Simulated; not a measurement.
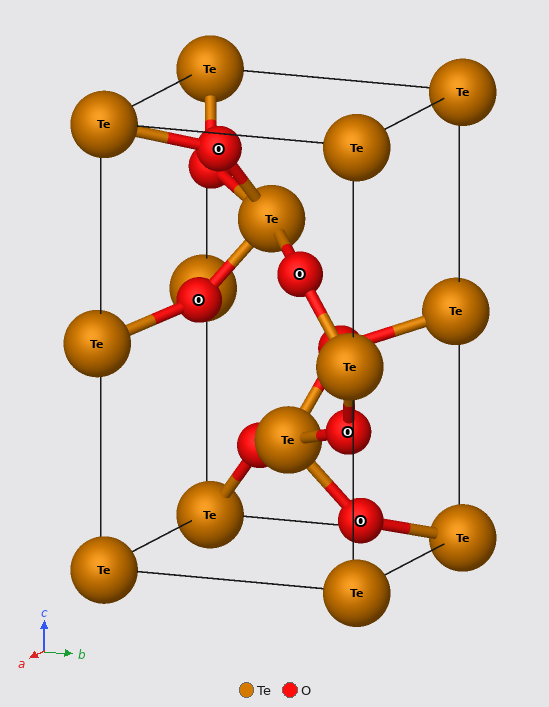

Structure drawing (ball-and-stick), viewed slightly off an axis. Lines trace the edges of the conventional unit cell.

Treated as bonds: O–Te up to 2.37 Å (cut-off distances).

The composition is TeO2.

**Give the coordination environment of O.**

Two Te in a bent arrangement.

**What is Te bonded to?**

Each Te has four O.

**How far does the bonding extend?**

The bonds build a three-dimensional framework.

It goes back to a structure listed in the Materials Project. The cell was then strained or its atoms displaced on purpose. A calculation with the program used it as input.

At this level of theory the cell isn't at rest (compressed, at 8 GPa), so its distances can differ from those at equilibrium, the more so the softer the solid.

Run time: the PBE single point behind this (12 atoms in its input) needed 4.5 s (wall time) on one NVIDIA H100 GPU, with 2 threads of AMD EPYC 7R13 (Zen 3). The host was shared, and the program was a development build.
